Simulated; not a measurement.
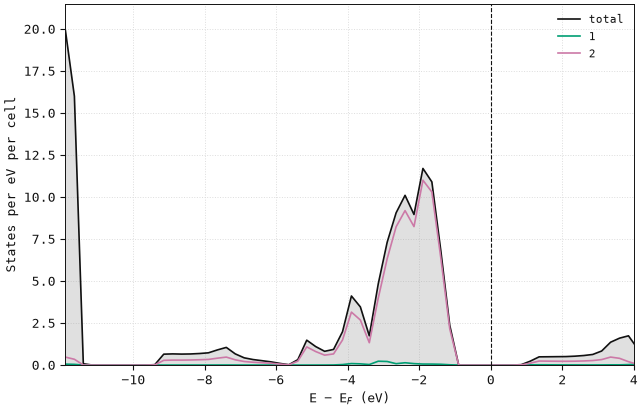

Density of states. Energies are counted from the Fermi level. The partial curves are projected on Löwdin-orthogonalised atomic shells.

Calculation on Ba2PbO4, space group I4/mmm, 7 atoms in the cell, a database entry, rescaled.

DFT with r2SCAN, PAW plane waves, no spin polarisation, 6×6×8 k mesh, 500 eV cutoff.

### The numbered curves are projections. Which is which? The candidates: Ba 6s, O 2p.

1 is Ba 6s; 2 is O 2p.

### Metal or insulator, going by the density of states?

There is a gap; over the k points computed it is 1.89 eV.

Spin-orbit coupling is left out, which matters for Pb.

Cost: the run behind this (7 atoms in its input) needed 77 s (wall time) on one thread (processor not recorded). The program was a development build.
